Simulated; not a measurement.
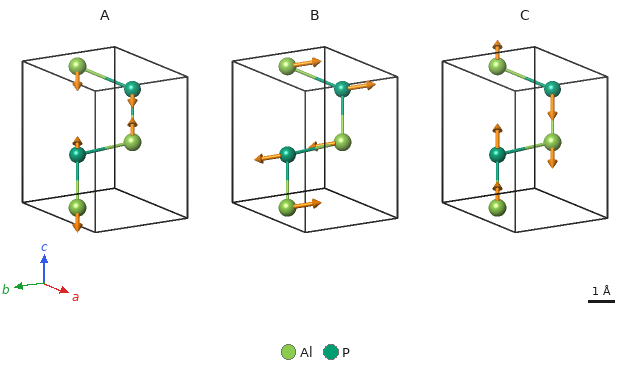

Three optical modes of crystalline AlP relaxed at 3 GPa at the zone centre, in no order (one member of each degenerate set). Displacements are drawn as orange arrows; their common scale and sign are arbitrary. The picture is a ball-and-stick view of the cell of the calculation, seen from a free direction.

All numbers below come from an electronic-structure code, DFT PBE, scalar-relativistic, plane waves, PAW. Settings: plane-wave cutoff 420 eV; k-point mesh 12 × 12 × 4; occupations fixed; target pressure 3 GPa; no spin polarisation.

Frequencies are those without the non-analytic (LO–TO) term.

### Rank the modes by frequency, softest first.

B (99 cm⁻¹), C (338 cm⁻¹), A (406 cm⁻¹). B, E₂: All motion is along b; atoms of one kind move against one another, with no net shift of any sublattice; the Al–P bond lengths don't change to first order, so for these it is a bending, tilting or sliding motion; the kinetic energy is shared as P 53 %, Al 47 %. C, B₁: All motion is along c; atoms of one kind move against one another, with no net shift of any sublattice; it mainly bends the Al–P bonds; the kinetic energy is shared as P 65 %, Al 35 %. A, B₁: All motion is along c; atoms of one kind move against one another, with no net shift of any sublattice; of the bonds it mainly stretches Al–P, some lengthening while others shorten; the kinetic energy is shared as Al 65 %, P 35 %.

Cost: the PBE phonon run behind this took 2.9 min of wall time on one thread of Arm Neoverse V1, with a peak memory of 0.91 GiB. Command: `dft run input.yaml --threads 1 --pin off --max-ram 3072MiB --backend cpu --events-out ev --progress --plain --runs-dir out`. The host was shared, so the time is rough. The program was a development build.
